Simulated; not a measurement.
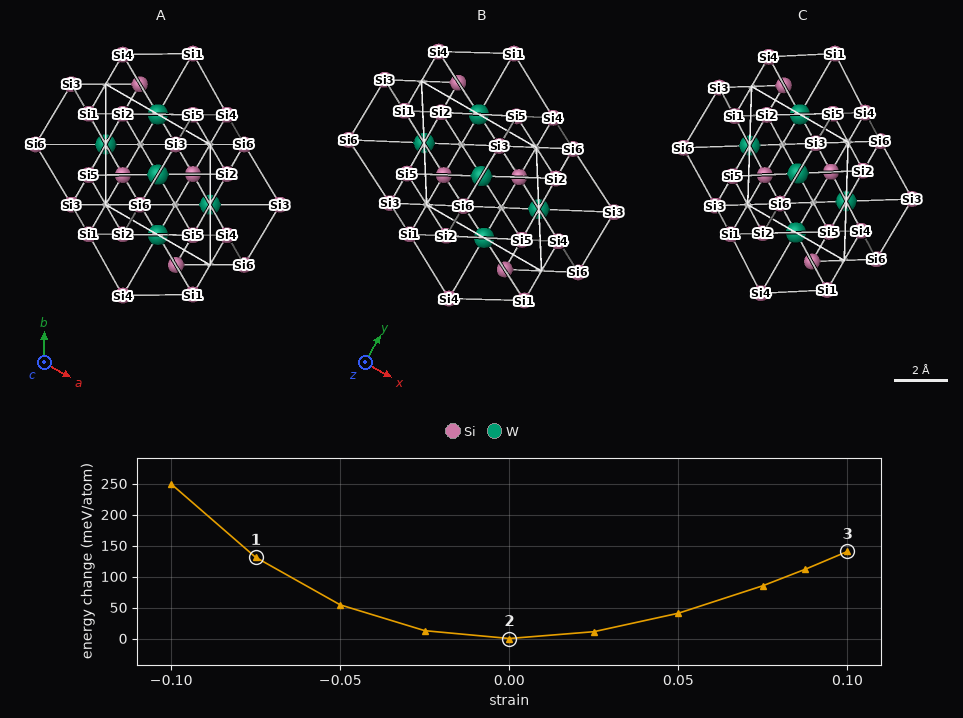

Crystalline Si₂W (P6_222): the cell is strained along x alone, with the atoms kept at their fractional coordinates. x, y and z are the Cartesian axes of the input. The frames are shuffled; the numbered points of the plot belong to them. The picture is a ball-and-stick view of the cell of the calculation, seen along the c axis.

The calculation used DFT PBEsol, scalar-relativistic, plane waves, PAW. (plane-wave cutoff 420 eV; k-point mesh 12 × 12 × 6; occupations gaussian; smearing width 0.15 eV; no spin polarisation). Energies (free energies at the smearing named) are counted from the relaxed crystal.

Question: Which frame belongs to which numbered point?

Answer: Point 1 is frame C (the strain −0.075, 131.0 meV/atom); 2 is frame A (the strain 0.00, 0.0 meV/atom); 3 is frame B (the strain 0.10, 140.5 meV/atom). Of the computed points the lowest is at the strain 0.00, 0.0 meV/atom. The end points stand at 249.4 meV/atom (−0.10) and 140.5 meV/atom (0.10). The distortion takes the space group from P6_222 to C222. At the strain −0.10 the cell of the drawing goes a 4.576 → 4.118 Å, b 4.576 → 4.466 Å, γ 120.0° → 117.5°.

Cost: 10 of the runs behind this (PBEsol single point; inputs of 9 atoms) needed 12 to 50 s of wall time each (median 31 s), on 2 threads of Intel Xeon Platinum 8175M (Skylake/Cascade Lake). The hosts were shared, so the times are rough. The program was a development build.
